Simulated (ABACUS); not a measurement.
**SnTe: geometry relaxation (part 2 of 2)**

SnTe (2 atoms in the cell); Kohn-Sham DFT of a periodic cell, PBE, SPMS ONCV 1.0 PBE, no spin polarisation (ABACUS 3.10.1); cutoff 1129.27 eV, 6×6×6 k-mesh, fermi-dirac of 0.05 eV. The structure derives from an entry of the Crystallography Open Database.

Geometry of the input (Å; fractional positions):
```
0.0000  3.1509  3.1509
3.1509  0.0000  3.1509
3.1509  3.1509  0.0000
Te 0.5000  0.5000  0.5000
Sn 0.0000  0.0000  0.0000
```

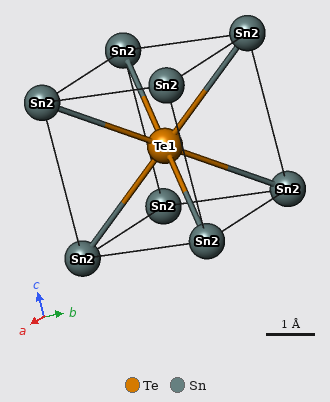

Figure 1. The geometry at step 1 of the log (ball-and-stick view of the cell of the calculation, seen slightly off an axis; atoms are numbered from 1 in the order of the input).

**Log, continued**
```
 PW ALGORITHM --------------- ION=   1  ELEC=   6--------------------------------

 Density error is 3.3048660799e-08
                          Error Threshold = 5.5881401883e-10
----------------------------------------------------------
     Energy           Rydberg                 eV
----------------------------------------------------------
 E_KohnSham     -340.0560460967      -4626.6998662653
 E_Harris       -340.0570092965      -4626.7129712720
 E_Fermi        0.7948154270         10.8140186651
----------------------------------------------------------

 PW ALGORITHM --------------- ION=   1  ELEC=   7--------------------------------

 Density error is 2.82808307548e-09
                          Error Threshold = 1.10162202663e-10
----------------------------------------------------------
     Energy           Rydberg                 eV
----------------------------------------------------------
 E_KohnSham     -340.0560461002      -4626.6998663138
 E_KS(sigma->0) -340.0559636685      -4626.6987447721
 E_Harris       -340.0561436770      -4626.7011939139
 E_band         -23.6609626169       -321.9239117550
 E_one_elec     -117.6248370025      -1600.3680095550
 E_Hartree      72.1766109261        982.0131709240
 E_xc           -79.5880675133       -1082.8512109897
 E_Ewald        -215.0195876470      -2925.4915736096
 E_entropy(-TS) -0.0001648635        -0.0022430833
 E_descf        0.0000000000         0.0000000000
 E_exx          0.0000000000         0.0000000000
 E_Fermi        0.7948110476         10.8139590804
----------------------------------------------------------

 charge density convergence is achieved
 final etot is -4626.6998663 eV
 EFERMI = 10.81395908 eV

 STATE ENERGY(eV) AND OCCUPATIONS    NSPIN == 1
[... levels at 4 further k points ...]

------------------------------------------------------------------------------------------
 TOTAL-FORCE (eV/Angstrom)
------------------------------------------------------------------------------------------
                       Te1         0.0000000000         0.0000000000         0.0000000000
                       Sn1         0.0000000000         0.0000000000         0.0000000000
------------------------------------------------------------------------------------------

----------------------------------------------------------------
 TOTAL-STRESS (KBAR)
----------------------------------------------------------------
        23.3623915276         0.0000000000        -0.0000000000
        -0.0000000000        23.3623915276         0.0000000000
        -0.0000000000         0.0000000000        23.3623915276
----------------------------------------------------------------
 TOTAL-PRESSURE: 23.362392 KBAR

 Largest gradient in force is 0.000000 eV/A.
 Threshold is 0.010000 eV/A.

 Largest gradient in stress is 23.362392 kbar.
 Threshold is 0.200000 kbar.

 Relaxation is not converged yet!
CARTESIAN COORDINATES ( UNIT =       1.889726124600 Bohr ).
    atom                   x                   y                   z     mag                  vx                  vy                  vz
tauc_Te1            3.2227100536        3.2227100536        3.2227100536  0.0000        0.0000000000        0.0000000000        0.0000000000
tauc_Sn1            0.0000000000        0.0000000000        0.0000000000  0.0000        0.0000000000        0.0000000000        0.0000000000

                          Volume (Bohr^3) = 451.741821
                             Volume (A^3) = 66.941151

 Lattice vectors: (Cartesian coordinate: in unit of a_0)
            +0.000000           +3.222710           +3.222710
            +3.222710           +0.000000           +3.222710
            +3.222710           +3.222710           +0.000000
 Reciprocal vectors: (Cartesian coordinate: in unit of 2 pi/a_0)
            -0.155149           +0.155149           +0.155149
            +0.155149           -0.155149           +0.155149
            +0.155149           +0.155149           -0.155149

 -------------------------------------------
 STEP OF RELAXATION : 2
 -------------------------------------------

[... set-up of the moved cell ...]

 PW ALGORITHM --------------- ION=   2  ELEC=   1--------------------------------
 Notice: Threshold on eigenvalues was too large.
 hsover_error=0.300000 > DRHO=0.000427
 Origin diag ethr = 0.010000
 New diag ethr = 0.000001

 Density error is 0.000527663581
                          Error Threshold = 0.000001423510
----------------------------------------------------------
     Energy           Rydberg                 eV
----------------------------------------------------------
 E_KohnSham     -340.0574733834      -4626.7192854975
 E_Harris       -340.0195931027      -4626.2038978387
 E_Fermi        0.7129310135         9.6999240650
----------------------------------------------------------

[... 3 further cycles ...]
 PW ALGORITHM --------------- ION=   2  ELEC=   5--------------------------------

 Density error is 0.000000004624
                          Error Threshold = 0.000000000196
----------------------------------------------------------
     Energy           Rydberg                 eV
----------------------------------------------------------
 E_KohnSham     -340.0576159424      -4626.7212251119
 E_KS(sigma->0) -340.0575355300      -4626.7201310453
 E_Harris       -340.0583282404      -4626.7309164233
 E_band         -25.6745784601       -349.3205608054
 E_one_elec     -125.2424590280      -1704.0110743123
 E_Hartree      74.9336330986        1019.5243819830
 E_xc           -79.5235526347       -1081.9734410345
 E_Ewald        -210.2250765536      -2860.2589036149
 E_entropy(-TS) -0.0001608248        -0.0021881331
 E_descf        0.0000000000         0.0000000000
 E_exx          0.0000000000         0.0000000000
 E_Fermi        0.7123714200         9.6923104049
----------------------------------------------------------

 charge density convergence is achieved
 final etot is -4626.72122511190 eV
 EFERMI = 9.69231040487 eV

 STATE ENERGY(eV) AND OCCUPATIONS    NSPIN == 1
[... levels at 4 further k points ...]

------------------------------------------------------------------------------------------
 TOTAL-FORCE (eV/Angstrom)
------------------------------------------------------------------------------------------
                       Te1         0.0000000000         0.0000000000         0.0000000000
                       Sn1         0.0000000000         0.0000000000         0.0000000000
------------------------------------------------------------------------------------------

----------------------------------------------------------------
 TOTAL-STRESS (KBAR)
----------------------------------------------------------------
        -6.0977584922         0.0000000000        -0.0000000000
         0.0000000000        -6.0977584922        -0.0000000000
         0.0000000000        -0.0000000000        -6.0977584922
----------------------------------------------------------------
 TOTAL-PRESSURE: -6.097758 KBAR

 Largest gradient in force is 0.000000 eV/A.
 Threshold is 0.010000 eV/A.

 Largest gradient in stress is 6.097758 kbar.
 Threshold is 0.200000 kbar.

 Relaxation is not converged yet!
CARTESIAN COORDINATES ( UNIT =       1.889726124600 Bohr ).
    atom                   x                   y                   z     mag                  vx                  vy                  vz
tauc_Te1            3.2059264929        3.2059264929        3.2059264929  0.0000        0.0000000000        0.0000000000        0.0000000000
tauc_Sn1            0.0000000000        0.0000000000        0.0000000000  0.0000        0.0000000000        0.0000000000        0.0000000000

                          Volume (Bohr^3) = 444.720632
                             Volume (A^3) = 65.900720

 Lattice vectors: (Cartesian coordinate: in unit of a_0)
            +0.000000           +3.205926           +3.205926
            +3.205926           -0.000000           +3.205926
            +3.205926           +3.205926           +0.000000
 Reciprocal vectors: (Cartesian coordinate: in unit of 2 pi/a_0)
            -0.155961           +0.155961           +0.155961
            +0.155961           -0.155961           +0.155961
            +0.155961           +0.155961           -0.155961

 -------------------------------------------
 STEP OF RELAXATION : 3
 -------------------------------------------

[... set-up of the moved cell ...]

 PW ALGORITHM --------------- ION=   3  ELEC=   1--------------------------------
 Notice: Threshold on eigenvalues was too large.
 hsover_error=0.300000 > DRHO=0.000764
 Origin diag ethr = 0.010000
 New diag ethr = 0.000003

 Density error is 0.000806411316
                          Error Threshold = 0.000002545866
----------------------------------------------------------
     Energy           Rydberg                 eV
----------------------------------------------------------
 E_KohnSham     -340.0575425718      -4626.7202268536
 E_Harris       -340.0977981992      -4627.2679327631
 E_Fermi        0.7302524448         9.9355942279
----------------------------------------------------------

[... 3 further cycles ...]
 PW ALGORITHM --------------- ION=   3  ELEC=   5--------------------------------

 Density error is 0.000000006160
                          Error Threshold = 0.000000000308
----------------------------------------------------------
     Energy           Rydberg                 eV
----------------------------------------------------------
 E_KohnSham     -340.0577598465      -4626.7231830277
 E_KS(sigma->0) -340.0576698891      -4626.7219590954
 E_Harris       -340.0574501335      -4626.7189691661
 E_band         -25.2191208064       -343.1237415174
 E_one_elec     -123.4892597540      -1680.1575744564
 E_Hartree      74.2953854420        1010.8405771181
 E_xc           -79.5380656734       -1082.1709010558
 E_Ewald        -211.3256399465      -2875.2328367689
 E_entropy(-TS) -0.0001799147        -0.0024478647
 E_descf        0.0000000000         0.0000000000
 E_exx          0.0000000000         0.0000000000
 E_Fermi        0.7309403201         9.9449532513
----------------------------------------------------------

 charge density convergence is achieved
 final etot is -4626.72318302771 eV
 EFERMI = 9.94495325128 eV

 STATE ENERGY(eV) AND OCCUPATIONS    NSPIN == 1
 1/4 kpoint (Cartesian) = 0.00000 0.00000 0.00000 (5329 pws)
       1     -27.027108       0.009259
       2     -27.027108       0.009259
       3     -27.025670       0.009259
       4     -27.025670       0.009259
       5     -27.025670       0.009259
       6     -11.962847       0.009259
       7     -11.962847       0.009259
       8     -11.962847       0.009259
       9     -11.960775       0.009259
      10     -11.960775       0.009259
      11      -2.504338       0.009259
      12       5.047150       0.009259
      13       7.931085       0.009259
      14       7.931085       0.009259
      15       7.931085       0.009259
      16      13.185884       0.000000
      17      13.185884       0.000000
      18      13.185884       0.000000
      19      14.808727       0.000000

 2/4 kpoint (Cartesian) = 0.02599 0.02599 0.02599 (5378 pws)
       1     -27.027071       0.074074
       2     -27.027071       0.074074
       3     -27.025603       0.074074
       4     -27.025543       0.074074
       5     -27.025543       0.074074
       6     -11.962702       0.074074
       7     -11.962702       0.074074
       8     -11.962518       0.074074
       9     -11.960698       0.074074
      10     -11.960698       0.074074
      11      -2.291482       0.074074
      12       4.113502       0.074074
      13       7.973416       0.074074
      14       7.973416       0.074074
      15       8.534923       0.074074
      16      12.211564       0.000000
      17      12.211564       0.000000
      18      12.220235       0.000000
      19      14.808350       0.000000

 3/4 kpoint (Cartesian) = 0.05199 0.05199 0.05199 (5375 pws)
       1     -27.027027       0.074074
       2     -27.027027       0.074074
       3     -27.025470       0.074074
       4     -27.025261       0.074074
       5     -27.025261       0.074074
       6     -11.964954       0.074074
       7     -11.964954       0.074074
       8     -11.961880       0.074074
       9     -11.958000       0.074074
      10     -11.958000       0.074074
      11      -1.745399       0.074074
      12       2.624183       0.074074
      13       8.122433       0.074074
      14       8.122433       0.074074
      15       9.275182       0.074074
      16      10.898724       0.000000
      17      10.931854       0.000000
      18      10.931854       0.000000
      19      15.841561       0.000000

 4/4 kpoint (Cartesian) = 0.07798 0.07798 0.07798 (5396 pws)
       1     -27.027015       0.037037
       2     -27.027015       0.037037
       3     -27.025403       0.037037
       4     -27.025109       0.037037
       5     -27.025109       0.037037
       6     -11.966188       0.037037
       7     -11.966188       0.037037
       8     -11.961571       0.037037
       9     -11.956544       0.037037
      10     -11.956544       0.037037
      11      -1.352578       0.037037
      12       1.865486       0.037037
      13       8.253278       0.037037
      14       8.253278       0.037037
      15       9.918007       0.023391
      16       9.971937       0.013639
      17      10.376029       0.000007
      18      10.376029       0.000007
      19      17.620672       0.000000

------------------------------------------------------------------------------------------
 TOTAL-FORCE (eV/Angstrom)
------------------------------------------------------------------------------------------
                       Te1         0.0000000000         0.0000000000         0.0000000000
                       Sn1         0.0000000000         0.0000000000         0.0000000000
------------------------------------------------------------------------------------------

----------------------------------------------------------------
 TOTAL-STRESS (KBAR)
----------------------------------------------------------------
         0.0623136040         0.0000000000        -0.0000000000
         0.0000000000         0.0623136040        -0.0000000000
         0.0000000000        -0.0000000000         0.0623136040
----------------------------------------------------------------
 TOTAL-PRESSURE: 0.062314 KBAR

 Largest gradient in force is 0.000000 eV/A.
 Threshold is 0.010000 eV/A.

 Largest gradient in stress is 0.062314 kbar.
 Threshold is 0.200000 kbar.

 Relaxation is converged!

 --------------------------------------------
 !FINAL_ETOT_IS -4626.7231830277123663 eV
 --------------------------------------------
```

**Trajectory as extended XYZ (Å, eV, eV/Å), 3 frames, from step=0 to step=2**
```
2
Lattice="0.0000 3.1509 3.1509 3.1509 0.0000 3.1509 3.1509 3.1509 0.0000" Properties=species:S:1:pos:R:3:forces:R:3 step=0 energy=-4626.69987 pressure_GPa=2.34
Te    3.1509    3.1509    3.1509    0.0000   0.0000   0.0000
Sn    0.0000    0.0000    0.0000    0.0000   0.0000   0.0000
2
Lattice="0.0000 3.2227 3.2227 3.2227 0.0000 3.2227 3.2227 3.2227 0.0000" Properties=species:S:1:pos:R:3:forces:R:3 step=1 energy=-4626.72123 pressure_GPa=-0.61
Te    3.2227    3.2227    3.2227    0.0000   0.0000   0.0000
Sn    0.0000    0.0000    0.0000    0.0000   0.0000   0.0000
2
Lattice="0.0000 3.2059 3.2059 3.2059 -0.0000 3.2059 3.2059 3.2059 0.0000" Properties=species:S:1:pos:R:3:forces:R:3 step=2 energy=-4626.72318 pressure_GPa=0.01
Te    3.2059    3.2059    3.2059    0.0000   0.0000   0.0000
Sn    0.0000    0.0000    0.0000    0.0000   0.0000   0.0000
```

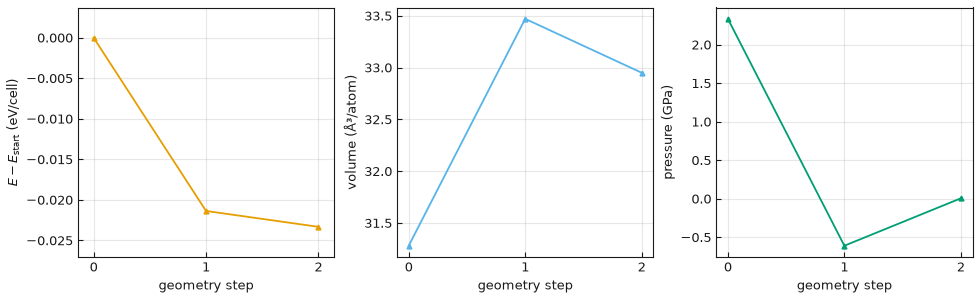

Figure 2. Progress of the relaxation, step by step (steps are counted from 0).

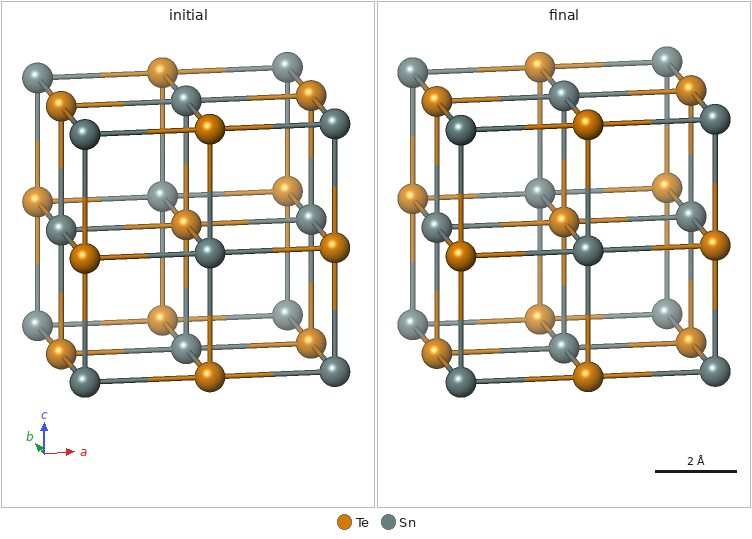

Figure 3. Before (left) and after (right) the relaxation, at one scale (ball-and-stick view of the cell 4 times as large as that of the calculation, set on its symmetry axes, seen slightly off an axis). Over 2 geometry steps the energy falls by 23.3 meV per cell of the calculation. All forces vanish by symmetry, so only the cell relaxes. The pressure goes from 2.34 to 0.01 GPa. No atom moves by more than 0.005 Å relative to the cell. Cell: a = b = c 6.302 → 6.412 Å (+1.7 %). Volume +5.3 %. Among the contacts that change: Te1–Sn2 3.151 → 3.206 Å. The space group stays Fm-3m (No. 225). (Atoms are counted from 1 in the order of the input.)

**Key numbers**

| quantity | value |
| --- | --- |
| outcome | converged |
| space group (tolerance 0.01 Å) | Fm-3m (225) |
| electrons treated | 30 |
| free energy | −4626.7232 eV |
| Fermi energy | 9.945 eV |
| gap on the k-point mesh | 0.05 eV |
| pressure | 0.01 GPa |
| final volume | 65.90 Å³ |
| largest force (length of the vector) at the end | under 0.001 eV/Å |
| final cell | a = 4.534 Å, b = 4.534 Å, c = 4.534 Å, α = 60.00°, β = 60.00°, γ = 60.00° |

Hardware: 4 MPI ranks of Intel Xeon Platinum 8488C (Sapphire Rapids). The host was shared with other jobs.
